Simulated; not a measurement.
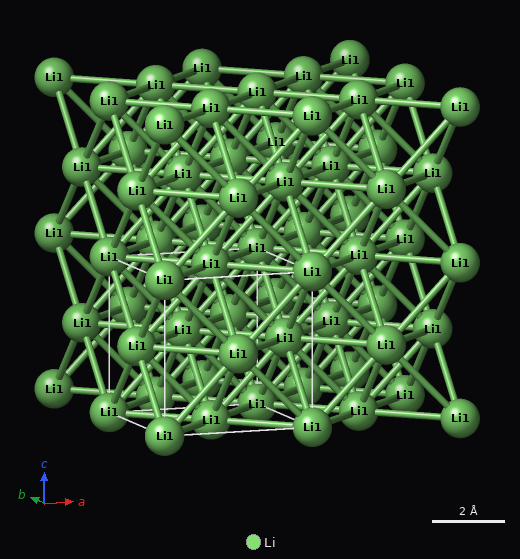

This is a symmetric starting cell of Li. A ball-and-stick model of the conventional cell (4 times the calculation's cell), repeated 2 × 2 × 2 with one cell outlined, seen slightly off an axis. Lengths and directions refer to the drawn axes.

Method: DFT PBE, scalar-relativistic, plane waves, PAW. (plane-wave cutoff 420 eV; k-point mesh 16 × 16 × 16; occupations gaussian; smearing width 0.1 eV; no spin polarisation)

Now this is done to it. All lengths are scaled by +3.0 % (volume +9.2 %), the atoms keeping their fractional coordinates. No relaxation follows. The starting cell wasn't computed here and needn't be at equilibrium, so pressure and forces aren't due to the change alone.

### What does the calculation give for the changed structure?

Among the bonded contacts that change: Li–Li 3.114 → 3.207 Å. The space group stays Fm-3m (No. 225). The pressure is −1.6 GPa (not all of it need come from the change, since the unchanged cell can be under pressure at this level too). All forces vanish by symmetry.

Drawn alike, the variant:

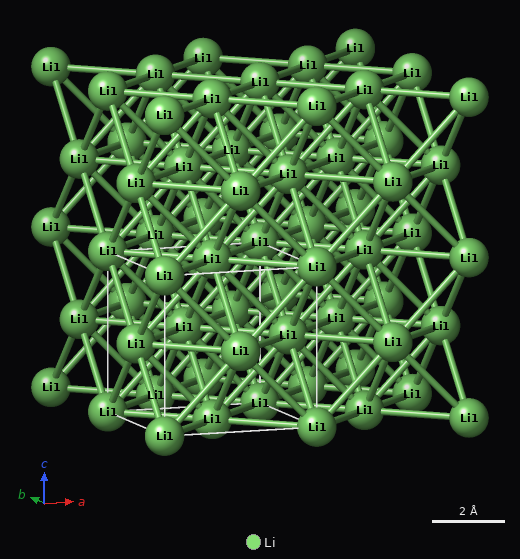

Time and hardware: the PBE single point behind this needed 2.6 s of wall time on one thread (processor not recorded). Launch command: `dft run input.yaml --threads 1 --pin off --max-ram 1331MiB --backend cpu --events-out ev --progress --plain --runs-dir out`. The program was a development build.
